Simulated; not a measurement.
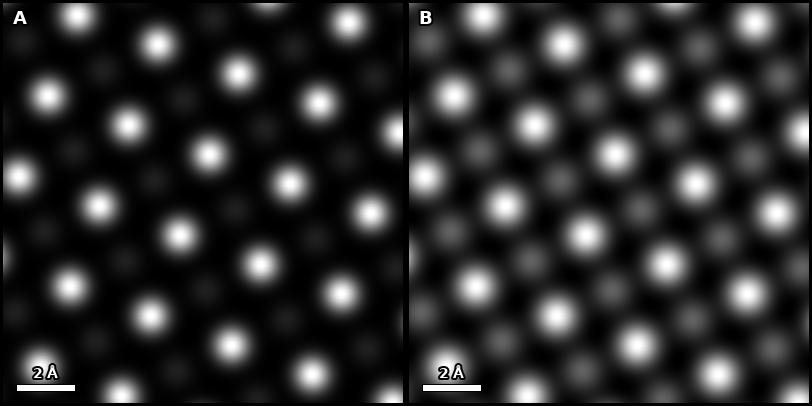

Two simulated images of the same area of AlRu (Pm-3m, No. 221) along [001], with a probe of 1.00 Å. One is incoherent Z contrast (Z^1.7 per atom), the other the projected potential of neutral atoms blurred by the probe (iDPC-like, thin sample). Brightness is counted from the darkest point of the image. Model: coordinates from a relaxation with DFT PBE, scalar-relativistic, plane waves, PAW; the starting structure was generated, so it need not be a known form of this composition.

Which panel is which, and how can one tell?

Answer. A is the Z-contrast image and B the potential image. The columns of 1 Al per repeat reach about 12 % of the brightest peak (1 Ru) in A but about 38 % in B, mainly since the potential grows much more slowly with atomic number.

Time and hardware: the PBE cell relaxation behind this (2 atoms in its input) took 14 s of wall time on one thread (processor not recorded). The program was a development build.
